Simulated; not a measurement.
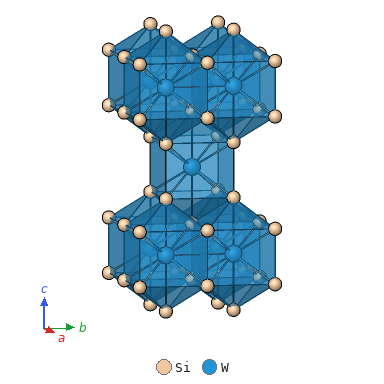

System: Si₂W, space group I4/mmm (No. 139). The picture shows the cell.

Structure:
```xyz
6
Lattice="3.2113 0.0000 0.0000 0.0000 3.2113 0.0000 0.0000 0.0000 7.8046" Properties=species:S:1:pos:R:3 pbc="T T T"
Si    0.0000    0.0000    2.6132
Si    1.6056    1.6056    1.2891
Si    1.6056    1.6056    6.5155
Si    0.0000    0.0000    5.1914
W     0.0000    0.0000    0.0000
W     1.6056    1.6056    3.9023
```

Calculation: energy, stress and cell of a relaxed crystal along a series of strains, atoms and what the cell freedom names relaxed within the symmetry; stress is positive in compression; plane waves with PAW datasets, Γ-centred k mesh; energies extrapolated to zero smearing. Level: r2SCAN, no spin polarisation.

wave cutoff 500 eV; k mesh 12×12×6; occupations Gaussian; smearing width 0.1 eV; strain kind uniaxial along a; cell freedom lengths b and c free, angles held.

What does the calculation give for the energy change, stress xx, volume change and c/a against strain? The strain takes the values −4.5, −3.0, −1.5, 0.0, 1.5, 3.0, 4.5 %.

The energy rises on both sides of the starting structure, which is therefore a minimum along this path. The energy change is 36.64 meV/atom at strain −4.5 % and 31.37 meV/atom at 4.5 %; the lowest computed point is at strain 0.0 % (0.00 meV/atom). The stress xx falls from 19.94 GPa at strain −4.5 % to −16.44 GPa at 4.5 %, and changes sign near 0.0 %. The volume change rises from −2.75 % at strain −4.5 % to 2.87 % at 4.5 %.

| strain (%) | energy change (meV/atom) | stress xx (GPa) | volume change (%) | c/a |
| --- | --- | --- | --- | --- |
| −4.5 | 36.64 | 19.94 | −2.75 | 2.5608 |
| −3.0 | 15.76 | 12.87 | −1.85 | 2.5157 |
| −1.5 | 3.71 | 6.15 | −0.91 | 2.4722 |
| 0.0 | 0.00 | 0.01 | 0.00 | 2.4304 |
| 1.5 | 3.51 | −5.75 | 0.93 | 2.3901 |
| 3.0 | 14.15 | −11.28 | 1.89 | 2.3509 |
| 4.5 | 31.37 | −16.44 | 2.87 | 2.3131 |

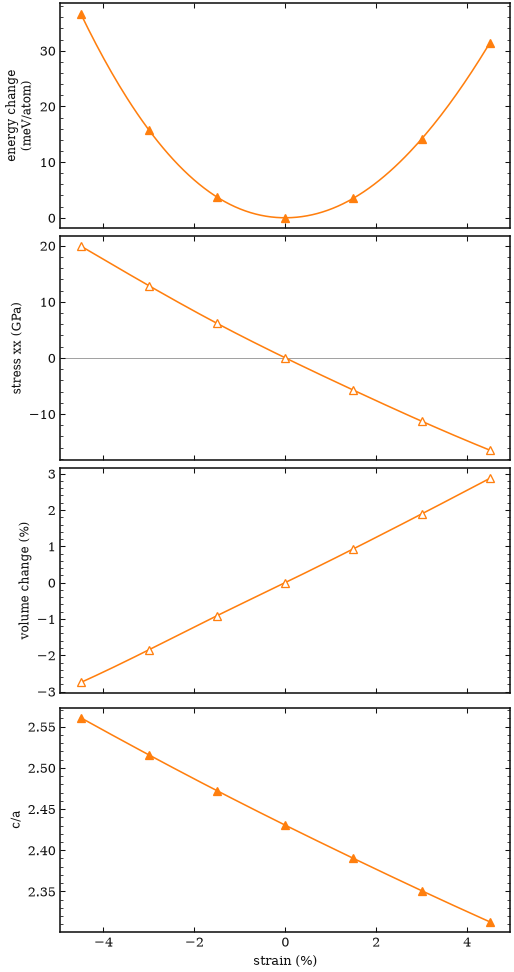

Wall times with 6 atoms in the input: r2SCAN single point, 14 s; r2SCAN cell relaxation (6 runs), 1.8 to 2.7 min each. They ran on one thread of Intel Xeon 6975P-C (Granite Rapids). Launch command: `dft run input.yaml --threads 1 --pin off --max-ram 2560MiB --backend cpu --events-out ev --progress --plain --runs-dir out`. The times give a sense of scale, and aren't a controlled comparison. The hosts were shared, so the times are rough. The program was a development build.
